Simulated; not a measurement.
A periodic structure is given below.

```cif
data_structure
_symmetry_space_group_name_H-M 'F m m m'
_symmetry_Int_Tables_number 69
_cell_length_a 2.5295
_cell_length_b 4.3811
_cell_length_c 7.1235
_cell_angle_alpha 90.000
_cell_angle_beta 90.000
_cell_angle_gamma 90.000
_cell_volume 78.94
loop_
_atom_site_label
_atom_site_type_symbol
_atom_site_symmetry_multiplicity
_atom_site_Wyckoff_symbol
_atom_site_fract_x
_atom_site_fract_y
_atom_site_fract_z
_atom_site_occupancy
C1 C 8 h 0.50000 0.66670 0.00000 1
```

Question: Say what kind of structure these coordinates give.

Answer: The element is carbon. The atoms follow space group Fmmm (No. 69); the Bravais lattice is face-centred orthorhombic. The cell holds eight atoms. C sits among three C in a trigonal planar arrangement at 1.46 Å. The bonds build C layers parallel to (001).

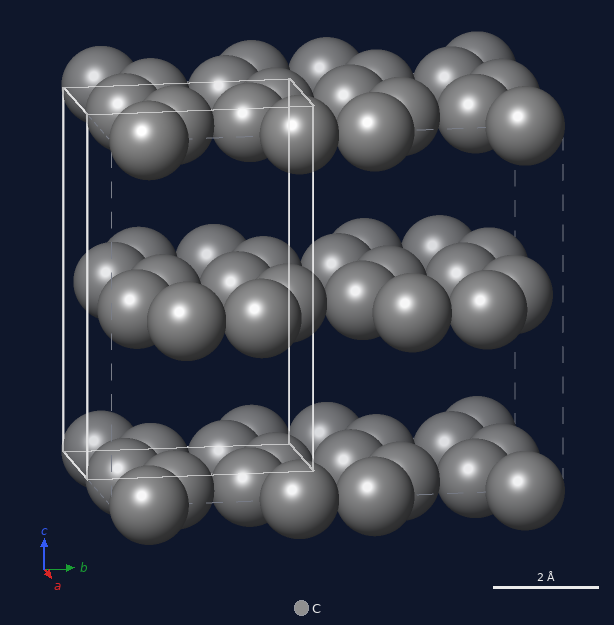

Space-filling model, viewed slightly off an axis. The structure is repeated 2×2×1 times; solid lines mark one conventional unit cell.

It derives from a structure as deposited in the Crystallography Open Database. The cell was then strained or its atoms displaced on purpose. A calculation with the program used it as input.

At this level of theory the run's own cell isn't at rest (stretched, at -21 GPa), so its distances can differ from those at equilibrium, the more so the softer the solid.

Cost: the r2SCAN single point behind this (2 atoms in its input) needed 4.2 s (wall time) on 2 threads of Arm Neoverse V2, with a peak memory of 0.44 GiB. Launch command: `dft run input.yaml --threads 2 --pin off --max-ram 5120MiB --backend cpu --events-out ev --progress --plain --runs-dir out`. The host was shared with other jobs. The program was a development build.
